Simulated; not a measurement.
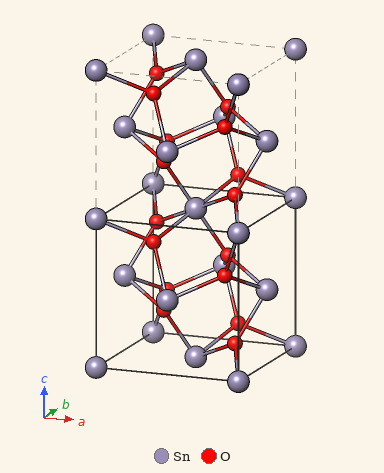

The figure gives a ball-and-stick picture of the atoms, viewed slightly off an axis. The picture spans 1×1×2 cells, one conventional unit cell being drawn with solid lines.

SnO2, space group Pa-3 (No. 205), a = 5.17 Å, b = 5.17 Å, c = 5.17 Å, α = 90.00°, β = 90.00°, γ = 90.00°.

Method used: DFT, PBE, plane waves, PAW. It ran with plane waves up to 420 eV, k-points on a 4×4×4 grid, Fermi-Dirac smearing of 0.02 eV, no spin polarisation.

What is the band gap, if any?

A semiconductor at this level, with a gap of 0.60 eV, indirect; the smallest direct gap is 0.66 eV.

The starting point was a structure listed in the Materials Project. This is the structure after a relaxation with the program, DFT, PBE, plane waves, PAW.

The PBE relaxation behind this (12 atoms in its input) took 19 s (wall time) on one NVIDIA H100 GPU, with 2 threads of AMD EPYC 7R13 (Zen 3). The host was shared, and the program was a development build.
